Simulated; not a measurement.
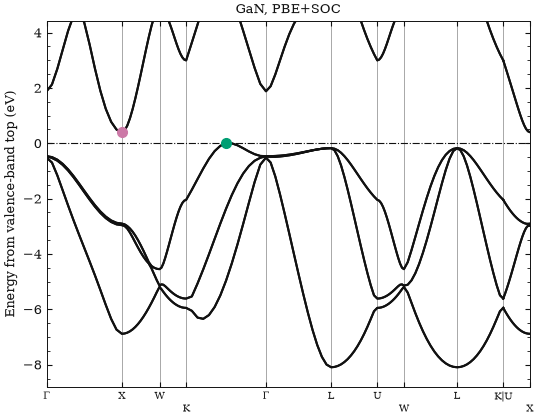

What does this figure show?

Band structure of rocksalt GaN, space group Fm-3m, 2 atoms in the primitive cell (cubic a = 4.270 Å). Computed with an electronic-structure code: PBE, built-in PAW, spin-orbit coupling, no magnetisation, 8×8×8 k mesh, 420 eV cutoff. Energies are counted from the top of the valence band.

The bands leave a gap. The gap along this path is 0.41 eV and indirect, from the valence-band top between K and Γ to the conduction-band bottom at X; the smallest direct gap is 2.35 eV, at Γ. The direct gaps are 3.31 eV at X, 5.04 eV at U and 2.35 eV at Γ.

LDA, GGA and most meta-GGA functionals understate gaps. The usual form of GaN is wurtzite.

Run time: the PBE band structure with spin-orbit coupling behind this took 4.1 s of wall time on 2 threads of Arm Neoverse V2. Shared host; development build.
